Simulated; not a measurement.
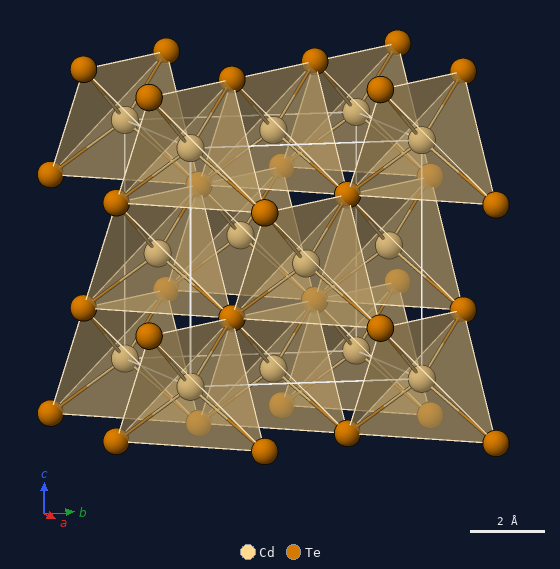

Reference structure: crystalline CdTe (built on the measured structure type) at its r2SCAN-relaxed geometry. The picture is a polyhedral view of the conventional cell (4 times the calculation's cell), seen slightly off an axis. Lengths and directions refer to the drawn axes.

These are results of an electronic-structure code, DFT, PBE, plane waves, PAW, not measurements. (plane-wave cutoff 420 eV; k-point mesh 6 × 6 × 6; occupations fermi dirac; smearing width 0.02 eV; no spin polarisation)

Now this is done to it. The cell is strained by +7.4 % along b and −5.8 % across it (volume −4.7 %). The atoms and the free axis were relaxed with r2SCAN under that strain, and this is a single point on that geometry.

Q: Predict the response.

A: Energy change: +42.6 meV per atom. The pressure goes from 1.0 to 2.9 GPa. The principal stresses (compression positive) are 1.2 GPa along b and 3.7 GPa across it. All forces vanish by symmetry. Some distances before and after: Cd–Te 2.840 → 2.806 Å. The space group (tolerance 0.01 Å) goes from F-43m (No. 216) to I-4m2 (No. 119).

The changed structure in the same view:

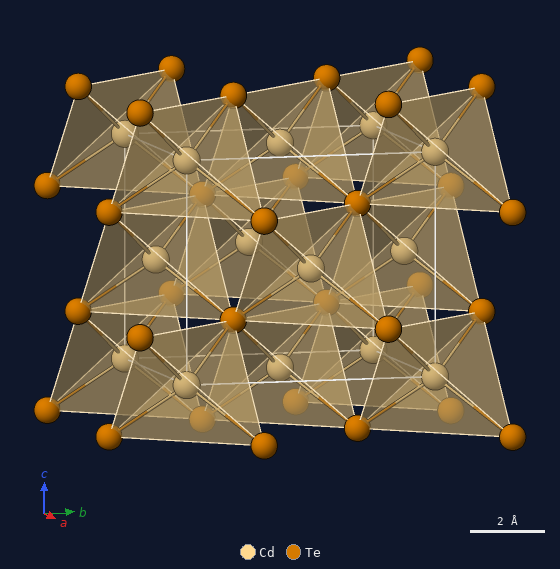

Run times: of two timed runs behind this (PBE single point; inputs of 2 atoms), the shorter took 0.6 s of wall time and the longer 0.95 s, on 4 threads of Intel Xeon 6975P-C (Granite Rapids). Launch command: `dft run input.yaml --threads 4 --pin off --max-ram 4608MiB --backend cpu --events-out ev --progress --plain --runs-dir out`. The hosts were shared, so the times are rough. The program was a development build.
